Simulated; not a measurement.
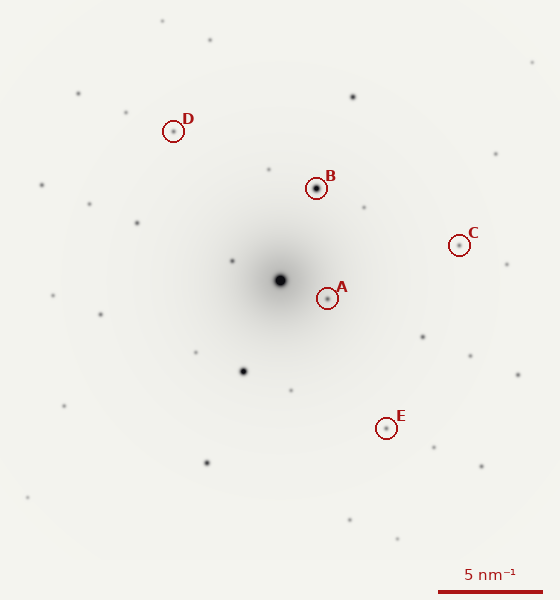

Kinematic zone-axis pattern, calculated for 120 keV electrons with B = 0.5 Å². The zone axis points towards the electron source and the pattern is seen from the source side.

The sample is ThGa2, space group I4_1/amd (No. 141), a = 4.211 Å, c = 14.585 Å. Structure: the geometry relaxed at fixed volume with DFT PBEsol, scalar-relativistic, plane waves, PAW.

Spot A is indexed -1 0 1 and spot B 0 -2 0.

Question: Index the other marked spots.

Answer: C = 3A + B = -3 -2 3 (d = 1.136 Å). D = −3A + B = 3 -2 -3 (d = 1.136 Å). E = 3A − B = -3 2 3 (d = 1.136 Å).

Question: Which zone axis is this?

Answer: The cross product of A and B is parallel to [101]; every spot obeys hu + kv + lw = 0.

Question: What are the spacings of A and B and the angle between them?

Answer: d(A) = 4.046 Å, d(B) = 2.106 Å, and the angle is 90.0°.

A run of the PBEsol fixed-volume relaxation behind this (6 atoms in its input) took 14 s (wall time) on 8 threads of Arm Neoverse V1, with a peak memory of 0.82 GiB. The host was shared, so the time is rough. The program was a development build.
